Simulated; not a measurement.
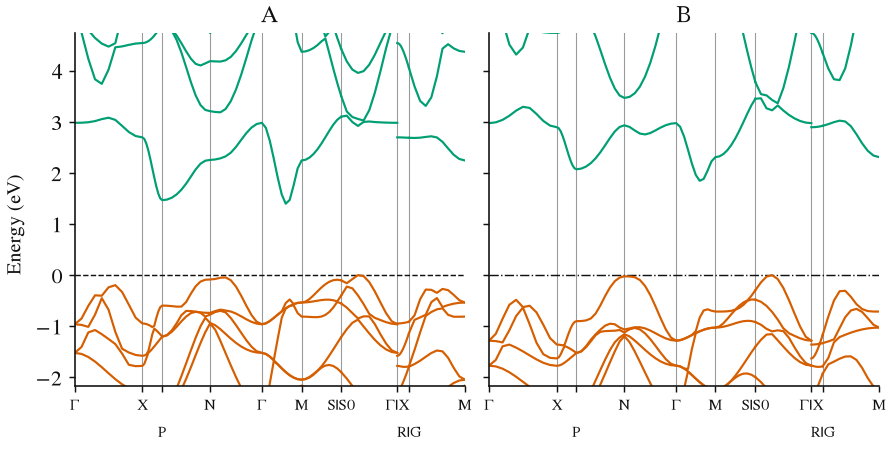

Band structures of two compounds with space group I4/mmm and 4 atoms in the cell that differ in one element, each in its own cell. Zero is the valence-band top, or the Fermi level for a metal. Computed with an electronic-structure code: DFT, PBE, plane waves, PAW, no spin polarisation.

Question: Which panel is which compound? They are HgBr and HgI.

Answer: A is HgI; B is HgBr. Gaps along the path: HgBr 1.85 eV (indirect), at 29.9 Å³ per atom; HgI 1.40 eV (indirect), at 35.1 Å³ per atom. Going from Br to the heavier I narrows the gap by 0.45 eV.

Spin-orbit coupling is left out, which matters for Hg and I.

Timing: of two timed runs behind this (PBE band structure), the shorter took 19 s of wall time and the longer 29 s, on 2 threads of Arm Neoverse N1 (where recorded). Some shared hosts; development build.
